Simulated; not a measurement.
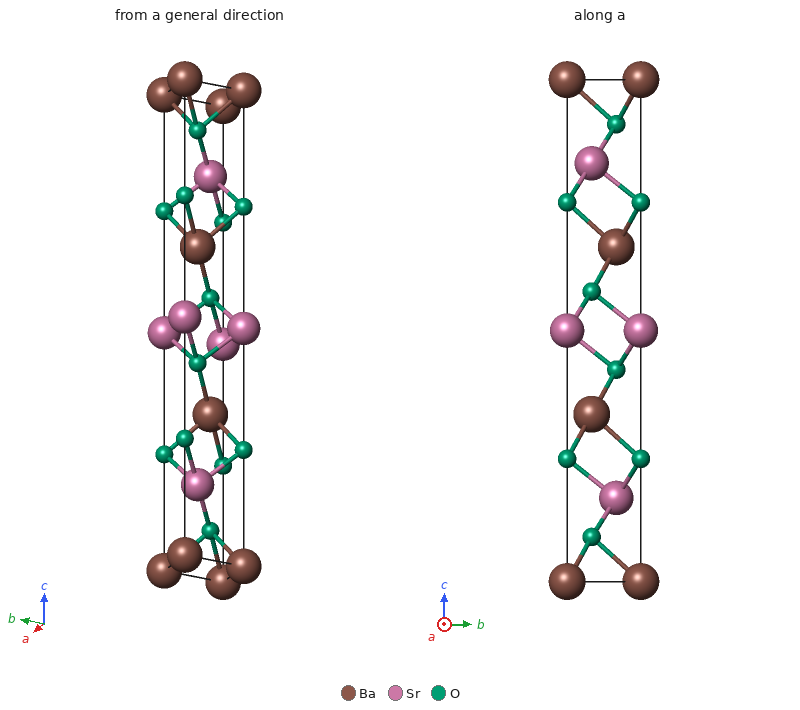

The crystal in a ball-and-stick representation, seen from a general direction and along the a axis. The wireframe shows the conventional unit cell.

Lattice: a = 3.60 Å, b = 3.60 Å, c = 21.20 Å, α = 90.00°, β = 90.00°, γ = 120.00°.

A stick is drawn for Ba–O up to 3.53 Å, O–Sr up to 3.34 Å (cut-off distances).

**Read off the composition.**

BaSrO2. The cell holds 3 Ba, 3 Sr, 6 O, counting shared atoms by their share.

**What lattice type does the structure have?**

Rhombohedral (trigonal R) lattice; the crystal system is trigonal.

**Identify the space group.**

R-3m (No. 166), with Ba on 3a, Sr on 3b and O on 6c.

**Give the prototype.**

Α-NaFeO₂ type.

**Describe the connectivity.**

The bonds build a three-dimensional framework.

Starting structure: a structure listed in the Materials Project. The cell was then strained or its atoms displaced on purpose. It was the input of a calculation with the program.

Time and hardware: the PBE single point behind this (4 atoms in its input) needed 4.1 s on one thread (processor not recorded). Launch command: `dft run input.yaml --threads 1 --pin off --max-ram 1228MiB --backend cpu --events-out ev --progress --plain --runs-dir out`. The program was a development build.
